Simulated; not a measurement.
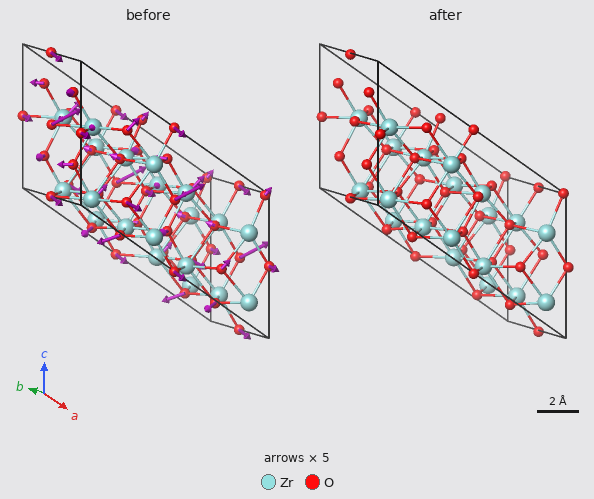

The structure of a defect cell of composition Zr₈O₁₅ (cell charge +2) before (left) and after (right) a relaxation, at one scale. The purple arrows give the displacements, magnified 5 times.

Style: ball-and-stick. Shown: the larger cell on standard axes (2 times the calculation's cell) (origin shifted), slightly off an axis.

Case: O vacancy (site c), charge +2, atoms relaxed at the host's cell.

These are results of DFT PBE, scalar-relativistic, plane waves, PAW, not measurements. Set-up: plane-wave cutoff 420 eV; k-point mesh 2 × 2 × 2; occupations gaussian; smearing width 0.01 eV; no spin polarisation; atoms relaxed in a fixed cell; force threshold 0.025 eV/Å; at most 45 steps.

### What changed between the two?

The energy falls by 0.693 eV per cell of the calculation in 5 accepted moves (6 points after the start). Largest force component: 1.9 eV/Å at the start, 0.013 eV/Å at the end. The line search rejected the trial step at point 5 of the run, counted from 0. The atom that moves furthest is an O atom (0.36 Å along [2 0 3]). By element the largest moves are O 0.36 Å, Zr 0.08 Å. The lattice vectors keep their values. Near-neighbour distances that change, for instance: O–Zr 2.141 → 2.463 Å, O–Zr 2.145 → 2.405 Å, O–Zr 2.313 → 2.115 Å, O–Zr 2.336 → 2.145 Å. Among the angles between lasting bonds that change: Zr–O–Zr 104.0° → 121.4°, Zr–O–Zr 116.9° → 104.2°, Zr–O–Zr 115.6° → 127.4°. Cost: 44 s on 4 threads of Arm Neoverse V1, on a shared host, peak memory 1 GiB.

Limits of the set-up: the periodic images lie only 7.2 Å apart, so the values are limited by the cell's size; the cell is charged, on a uniform background, and energies carry no finite-size correction.
